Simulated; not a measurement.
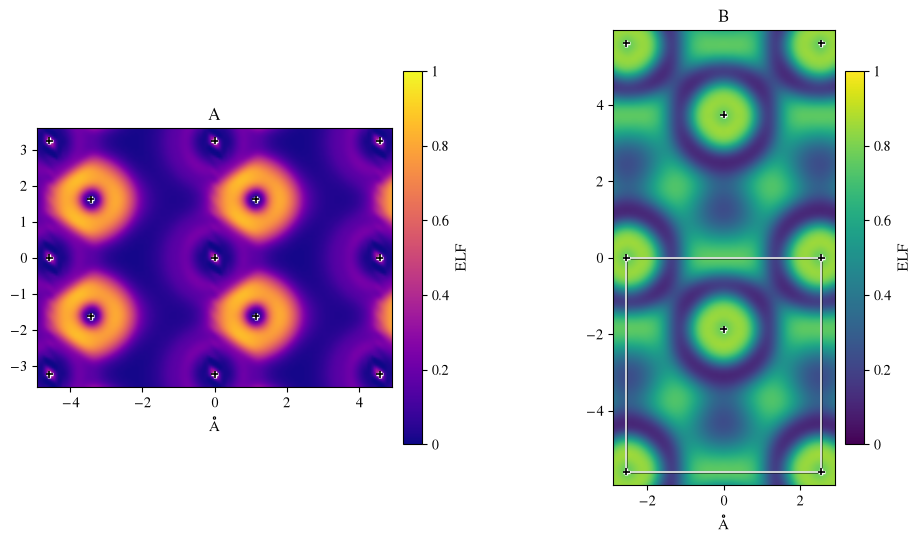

The electron localisation function of 2 systems, each on a plane through atoms (crosses mark nuclei in the plane).

These are results of Kohn-Sham DFT of a periodic cell, RPBE, built-in PAW, not measurements.

System 1: GaN, the (011) plane of the conventional cell. Space group F-43m; a cell that goes back to a database of computed crystals (as listed there, or changed since), not necessarily the ambient phase.

```
Ga N
1.0
     4.58420    0.00000    0.00000
     0.00000    0.00000   -4.58420
     0.00000    4.58420    0.00000
Ga N
4 4
Direct
  0.50000 0.50000 0.00000
  0.00000 0.50000 0.50000
  0.00000 0.00000 0.00000
  0.50000 0.00000 0.50000
  0.25000 0.75000 0.25000
  0.75000 0.75000 0.75000
  0.75000 0.25000 0.25000
  0.25000 0.25000 0.75000
```

System 2: Hf, the (110) plane of the conventional cell. Space group P6₃/mmc.

```cif
data_structure
_symmetry_space_group_name_H-M 'P 1'
_symmetry_Int_Tables_number 1
_cell_length_a 3.2355
_cell_length_b 3.2355
_cell_length_c 5.1009
_cell_angle_alpha 90.000
_cell_angle_beta 90.000
_cell_angle_gamma 120.000
_cell_volume 46.24
loop_
_atom_site_label
_atom_site_type_symbol
_atom_site_fract_x
_atom_site_fract_y
_atom_site_fract_z
_atom_site_occupancy
Hf1 Hf 0.66667 0.33333 0.75000 1
Hf2 Hf 0.33333 0.66667 0.25000 1
```

### Which map belongs to which system?

Panel A is system 1, GaN: the plane holds Ga and N. Ga–N (1.99 Å): the ELF peaks at about 0.85 in the valence shell of N, 0.7 Å from its nucleus, and is about 0.45 at the midpoint. Panel B is system 2, Hf: the plane holds Hf. Hf–Hf (3.16 Å): the ELF is about 0.25 at the midpoint; no localised pair shows between them.

Cost: of two timed runs behind this (RPBE cell relaxation; inputs of 2 atoms), the shorter needed 14 s of wall time and the longer 15 s, on 2 threads of Intel Xeon at 2.5 GHz (Skylake/Cascade Lake). Launch command: `dft run input.yaml --threads 2 --pin off --max-ram 5632MiB --backend cpu --events-out ev --progress --plain --runs-dir out`. The hosts were shared with other jobs. The program was a development build.
